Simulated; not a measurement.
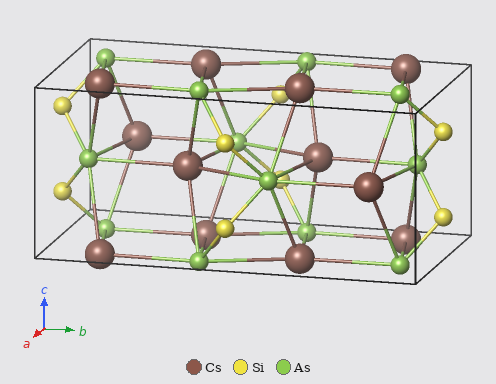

The figure gives a ball-and-stick picture of the atoms, viewed slightly off an axis. Atoms at the boundary of the conventional unit cell (the box) are drawn once for each face, edge or corner they touch.

Cell dimensions are a = 7.562 Å, b = 14.407 Å, c = 6.412 Å, α = 90.00°, β = 90.00°, γ = 90.00°.

The bonds drawn are As–Cs up to 4.51 Å, As–Si up to 2.67 Å (cut-off distances).

The composition is Cs$_{2}$SiAs$_{2}$.

### What kind of lattice is this?

Body-centred orthorhombic.

### What is the Hermann-Mauguin symbol of the space group?

Ibam (No. 72), with Cs on 8j, Si on 4b and As on 8j.

### Describe the connectivity.

With all bonds counted the structure is a three-dimensional framework. Leaving out the bonds to Cs, what remains is SiAs2 chains along [001].

Where the cell comes from: a structure as deposited in the Crystallography Open Database, scaled to 99.6 % of the listed volume. No relaxation was applied. A calculation with the program used it as input.

Timing: the run behind this (10 atoms in its input) took 3.2 min (wall time) on one thread (processor not recorded). The program was a development build.
